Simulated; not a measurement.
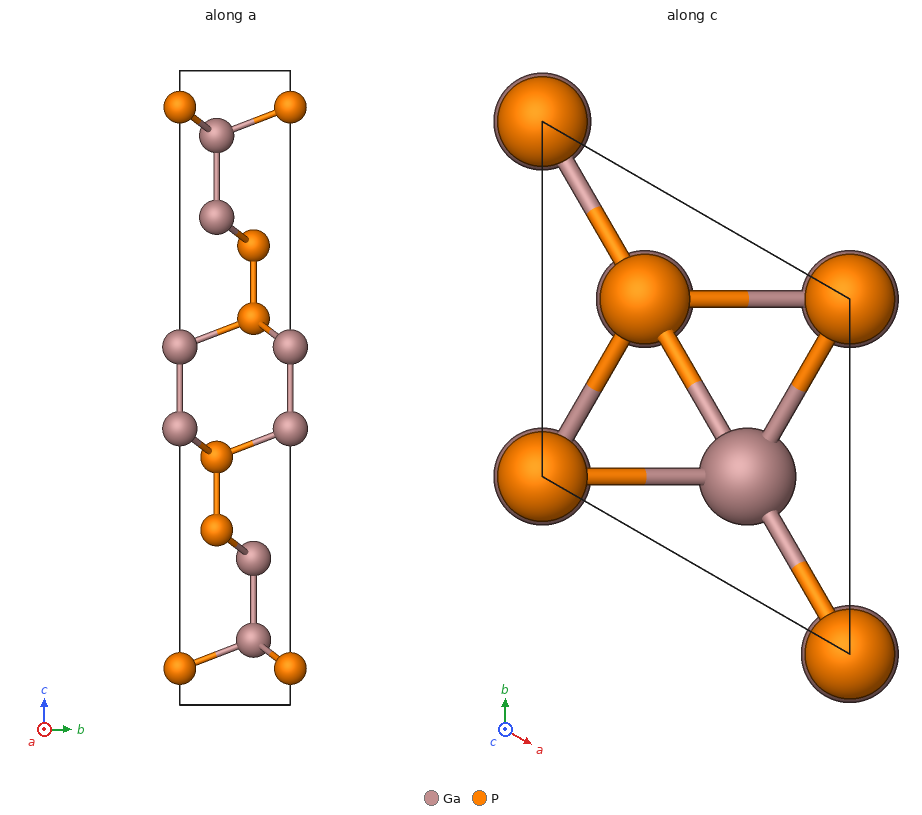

Drawn in the ball-and-stick manner and seen along the a axis and along the c axis. The wireframe shows the conventional unit cell.

GaP, space group R-3m (No. 166), a = 3.88 Å, b = 3.88 Å, c = 19.31 Å, α = 90.00°, β = 90.00°, γ = 120.00°.

Results below were computed with an electronic-structure code, DFT r2SCAN, scalar-relativistic, plane waves, PAW; the settings were E_cut = 500 eV, k-points about 0.16 Å⁻¹ apart, Gaussian smearing of 0.02 eV, no spin polarisation.

Question: Classify it as metallic or gapped, with the value.

Answer: A semiconductor at this level, with a gap of 1.05 eV, indirect; the smallest direct gap is 1.50 eV.

The structure was taken from a structure listed in the Materials Project. Earlier steps of the study may have refined or changed the cell and positions. An electronic-structure calculation with the program was run on it.

Timing: the run behind this (4 atoms in its input, 3 SCF iterations) took 59 s (wall time) on one thread of Intel Xeon Platinum 8259CL (Skylake/Cascade Lake), with a peak memory of 0.76 GiB. The host was shared, so the time is rough. The program was a development build.
